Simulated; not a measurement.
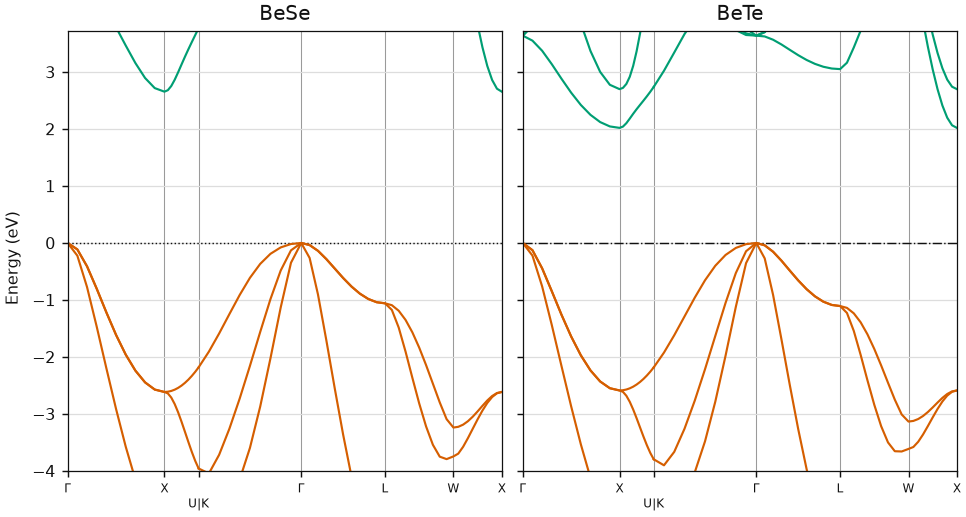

Band structures of two compounds with space group F-43m and 2 atoms in the cell that differ in one element, each in its own cell. Zero is the valence-band top, or the Fermi level for a metal. DFT, PBE, plane waves, PAW, no spin polarisation.

Question: What does putting Te in place of Se do to the gap?

Answer: Gaps along the path: BeSe 2.66 eV (indirect), at 17.2 Å³ per atom; BeTe 2.02 eV (indirect), at 22.6 Å³ per atom. Going from Se to the heavier Te narrows the gap by 0.64 eV.

Spin-orbit coupling is left out, which matters for Te.

Cost: of two timed runs behind this (PBE band structure; inputs of 2 atoms), the shorter took 1.1 s of wall time and the longer 2.5 s, on 2 threads (processor not recorded). The program was a development build.
